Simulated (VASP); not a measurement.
# ZrH₂: 7 runs along one coordinate

System: ZrH₂ (Fm-3m, 3 atoms in the cell).
Method: Kohn-Sham DFT of a periodic cell, PBE, VASP PAW PBE potentials, recommended, no spin polarisation (VASP 6.6.1).

The 7 runs differ only in the geometry, by an even scaling of the cell at fixed fractional positions. The structure derives from a Materials Project entry.

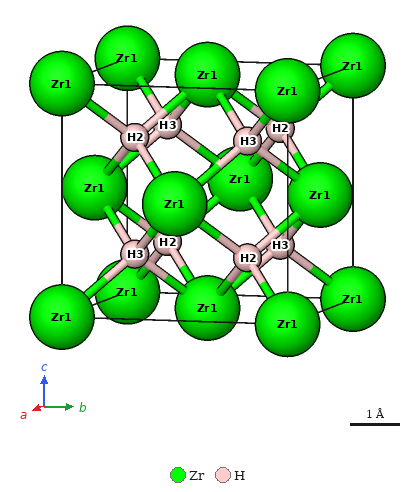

Figure 1. The structure of run 4 (ball-and-stick view of the cell 4 times as large as that of the calculation, set on its symmetry axes, seen slightly off an axis; atoms are numbered from 1 in the order of the input).

## INCAR of run 4
```
ALGO     = Normal         # electronic algorithm
EDIFF    = 1E-7           # SCF threshold, eV
ENCUT    = 520            # plane-wave cutoff, eV
GGA      = PE             # functional
ISIF     = 2              # what is computed and relaxed
ISMEAR   = -1             # smearing method
LASPH    = True           # aspherical terms in the spheres
LCHARG   = False          # write CHGCAR
LREAL    = False          # projectors in reciprocal space
LWAVE    = False          # write WAVECAR
NBANDS   = 14             # bands
NELM     = 80             # most SCF steps
PREC     = Accurate       # precision mode
SIGMA    = 0.05           # smearing width, eV
```

## KPOINTS of run 4
```
k-points
0
Gamma
  10 10 10
```

## POSCAR of run 4
```
ZrH2
1.0
    0.0000000000      2.4092250000      2.4092250000
    2.4092250000      0.0000000000      2.4092250000
    2.4092250000      2.4092250000      0.0000000000
Zr H
1 2
Direct
    0.0000000000      0.0000000000      0.0000000000
    0.2500000000      0.2500000000      0.2500000000
    0.7500000000      0.7500000000      0.7500000000
```

Command:
```bash
cat potpaw_PBE.64/Zr_sv/POTCAR potpaw_PBE.64/H/POTCAR > POTCAR
mpirun -np 1 vasp_std > vasp.out
```

Run 2 has the same physical settings and fractional positions; its lattice vectors (Å) are:
```
   0.000000    2.376664    2.376664
   2.376664    0.000000    2.376664
   2.376664    2.376664    0.000000
```

## Results, with one run withheld

| run | volume per atom (Å³) | free energy per atom, from the lowest run given (meV) | pressure (GPa) |
| --- | --- | --- | --- |
| 1 | 8.763 | 12.90 | 8.24 |
| 2 | 8.950 | ? | ? |
| 3 | 9.136 | 0.83 | 1.87 |
| 4 | 9.323 | 0.00 | −0.86 |
| 5 | 9.509 | 2.23 | −3.34 |
| 6 | 9.696 | 7.19 | −5.58 |
| 7 | 9.882 | 14.65 | −7.61 |

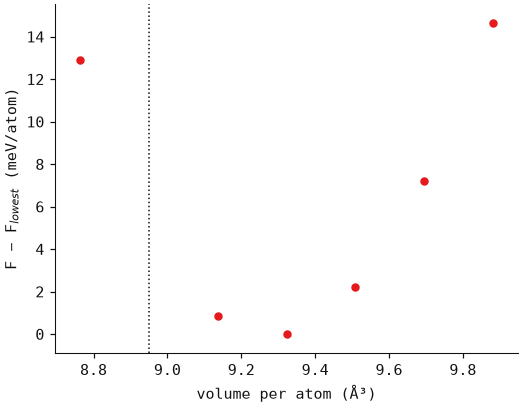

Figure 2. Free energy per atom of the runs given; the dotted line marks run 2.

Fit the runs given and predict run 2.

A cubic polynomial in V^(−2/3) (the Birch–Murnaghan form), fitted to the 6 runs given, misses them by at most 0.01 meV per atom. With x = V^(−2/3) − 0.22495 Å⁻², it reads F = 0.31413 − 520.23 x + 1.6892e+05 x² − 30012 x³ (meV per atom). At run 2 it gives 5.00 meV per atom, and the run itself gives 5.00. The slope of the fit gives a pressure −dF/dV of 5.12 GPa there, and the run prints 4.90 GPa. The two needn't agree exactly: the fit is approximate, and the printed stress carries an error of its own. The fit has its minimum at 9.277 Å³ per atom, where V d²F/dV² gives 133 GPa: the bulk modulus at this level, since symmetry fixes the shape and the positions.

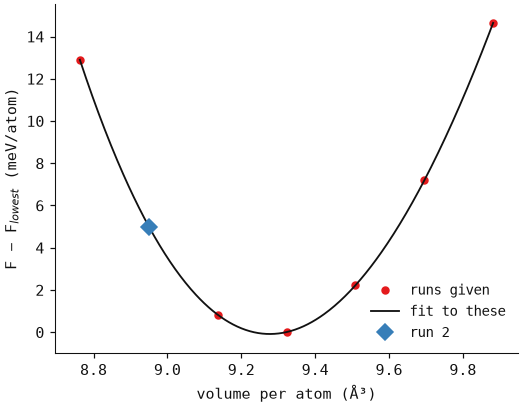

Figure 3. The fit and the withheld run.

## OSZICAR and lines of OUTCAR (run 2)
```
N       E                     dE             d eps       ncg     rms          rms(c)
DAV:   1     0.858278351865E+02    0.85828E+02   -0.77439E+03  1316   0.100E+03
DAV:   2    -0.150188766532E+02   -0.10085E+03   -0.97027E+02  1682   0.263E+02
DAV:   3    -0.183370280690E+02   -0.33182E+01   -0.32901E+01  1976   0.405E+01
DAV:   4    -0.183885722550E+02   -0.51544E-01   -0.51535E-01  1490   0.473E+00
DAV:   5    -0.183891585133E+02   -0.58626E-03   -0.58625E-03  1918   0.399E-01    0.179E+01
DAV:   6    -0.171888489395E+02    0.12003E+01   -0.92926E-01  1406   0.941E+00    0.682E+00
DAV:   7    -0.169706584650E+02    0.21819E+00   -0.48672E-01  1642   0.584E+00    0.823E-01
DAV:   8    -0.169734638392E+02   -0.28054E-02   -0.45184E-02  1674   0.185E+00    0.541E-01
DAV:   9    -0.169739305956E+02   -0.46676E-03   -0.19436E-03  1612   0.437E-01    0.712E-02
DAV:  10    -0.169737655661E+02    0.16503E-03   -0.15330E-04  1508   0.115E-01    0.376E-02
DAV:  11    -0.169737690461E+02   -0.34800E-05   -0.18141E-05  1628   0.404E-02    0.310E-03
DAV:  12    -0.169737688190E+02    0.22711E-06   -0.76437E-07  1646   0.602E-03    0.133E-03
DAV:  13    -0.169737685411E+02    0.27789E-06   -0.43892E-08   774   0.210E-03    0.545E-04
DAV:  14    -0.169737685171E+02    0.23977E-07   -0.81234E-09   694   0.872E-04
   1 F= -.16973769E+02 E0= -.16967122E+02  d E =-.132929E-01
[... from OUTCAR:]
  free energy    TOTEN  =       -16.97376852 eV
  energy without entropy =      -16.96047557  energy(sigma->0) =      -16.96712205
 E-fermi :   8.8308     XC(G=0): -11.3096     alpha+bet :-15.8776
  free  energy   TOTEN  =       -16.9737685171 eV
  energy  without entropy=      -16.9604755744  energy(sigma->0) =      -16.96712205
```

Wall time of the runs with 3 atoms in the input: PBE single point, 14 s; PBE equation of state (6 runs), 18 to 21 s each. They ran on one MPI rank of Intel Xeon Platinum 8488C (Sapphire Rapids). Each time covers all that its run computed. The hosts were shared with other jobs.
